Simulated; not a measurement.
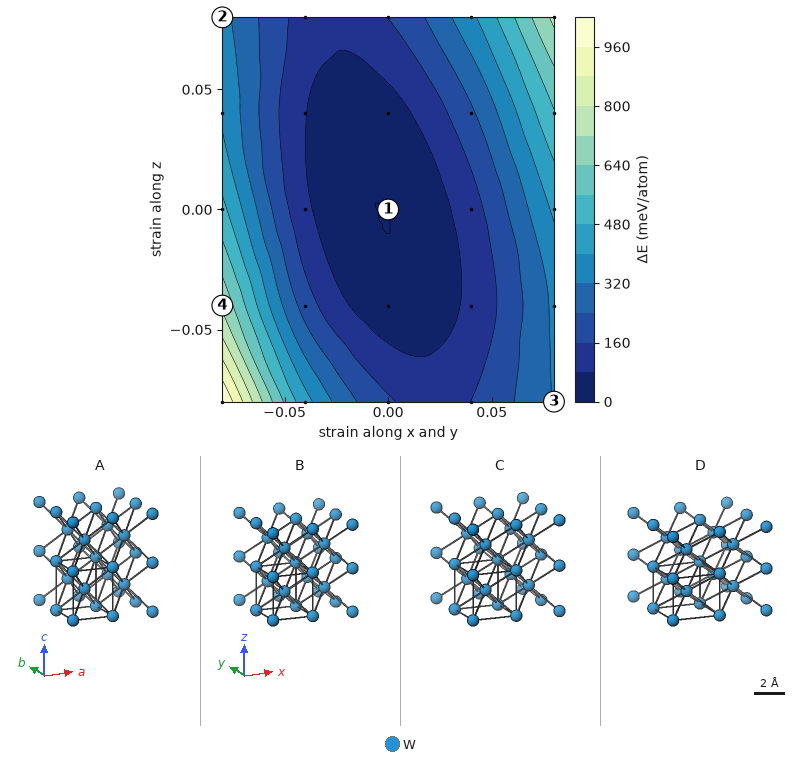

A scan of crystalline W (Im-3m): the cell is strained equally along x and y and separately along z, with the atoms kept at their fractional coordinates. x, y and z are the Cartesian axes of the input. The map is interpolated between the computed points (dots). The frames are shuffled; each belongs to one numbered point. A ball-and-stick model of the conventional cell (2 times the calculation's cell), repeated 2 × 2 × 2 with one cell outlined, seen slightly off an axis. Lengths and directions refer to the drawn axes.

Level of theory: DFT PBE, scalar-relativistic, plane waves, PAW. Set-up: plane-wave cutoff 420 eV; k-point mesh 20 × 20 × 20; occupations gaussian; smearing width 0.15 eV; no spin polarisation. Energies (free energies at the smearing named) are counted from the cell as listed in its source, which wasn't relaxed.

Q: Which frame belongs to which numbered point?

A: Point 1 is frame C, at (0.000, 0.000) and 0 meV/atom; 2 is frame A, at (−0.080, 0.080) and 343 meV/atom; 3 is frame D, at (0.080, −0.080) and 325 meV/atom; 4 is frame B, at (−0.080, −0.040) and 707 meV/atom. In pairs of (strain along x and y; strain along z): the lowest computed point lies at (0.000, 0.000) (0 meV/atom), the highest at (−0.080, −0.080) (1039 meV/atom). The valley is tilted: raising the in-plane strain is made harder by raising the strain along z. Over the ranges scanned the energy rises more along the first axis, the in-plane strain. The pressure runs from −43.5 GPa at (0.080, 0.080) to 118.5 GPa at (−0.080, −0.080).

Run times: 25 of the runs behind this (PBE single point) took 1.7 to 6.4 s of wall time each (median 4.4 s), on one thread of Arm Neoverse V2. Launch command: `dft run input.yaml --threads 1 --pin off --max-ram 2560MiB --backend cpu --events-out ev --progress --plain --runs-dir out`. The hosts were shared, so the times are rough. The program was a development build.
